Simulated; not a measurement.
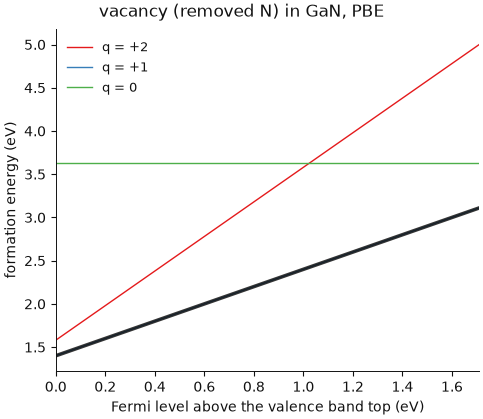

The figure shows the formation energy of each charge state against the Fermi level for vacancy (removed N) in GaN. The thick line follows the lowest charge state; the axis spans the host's computed gap.

Cell as given: a = 3.218 Å, b = 3.218 Å, c = 5.243 Å, α = 90.00°, β = 90.00°, γ = 120.00°; 4 atoms.

Calculation: charge states of a point defect in a periodic supercell, each relaxed, energies over the elements' standard states with the Fermi level at the host's valence band top, point-charge and potential alignment terms added, no band filling term, levels over that top; plane waves with PAW datasets; energies extrapolated to zero smearing. Level: PBE, allowed.

| setting | value |
| --- | --- |
| host atoms in supercell | 48 |
| wave cutoff | 420 eV |
| k mesh | 3×3×3 |
| occupations | Gaussian |
| smearing width | 0.01 eV |
| k shift | (0, 0, 0) (mesh steps) |
| start displacement | 0 Å |
| defect kind | vacancy |
| removed element | N |
| defect place | (0.6667, 0.3333, 0.8759) (fraction of the host cell vector) |
| host gap | 1.71 eV |
| static dielectric xx yy zz | (10.49, 10.49, 11.69) |

Q: Where do the charge transition levels lie?

A: Of the charges run, +1 is the lowest at every Fermi level in the gap, so no transition level between them lies inside it.

Q: Which charge is stable in p-type, intrinsic and n-type conditions?

A: Of the charges run, the lowest is +1 at the valence band top, +1 at mid-gap and +1 at the conduction band bottom, 1.71 eV higher.

Q: What is the formation energy at mid-gap?

A: With the Fermi level at mid-gap the formation energy is 2.3 eV against the elements' standard states.

Caveats: charged cell in a neutralising background; coarse k mesh; fractional moment from partly filled bands; narrow smearing for a metal; odd k mesh can miss points on the zone edge; potential alignment in doubt; small supercell; starting moments lost; symmetry that the supercell leaves at the site kept.

Wall-clock times: PBE single point (48 atoms), 35 s on 4 threads of Arm Neoverse V1; PBE relaxation (3 runs, 47 atoms), 1.9 to 6.7 min each on 4 threads of Intel Xeon Platinum 8259CL (Skylake/Cascade Lake). Launch command of the longest: `dft run input.yaml --threads 4 --pin off --max-ram 10240MiB --backend cpu --events-out ev --progress --plain --runs-dir out`. This isn't a like-for-like benchmark. The machines were shared, and the program was a development build.
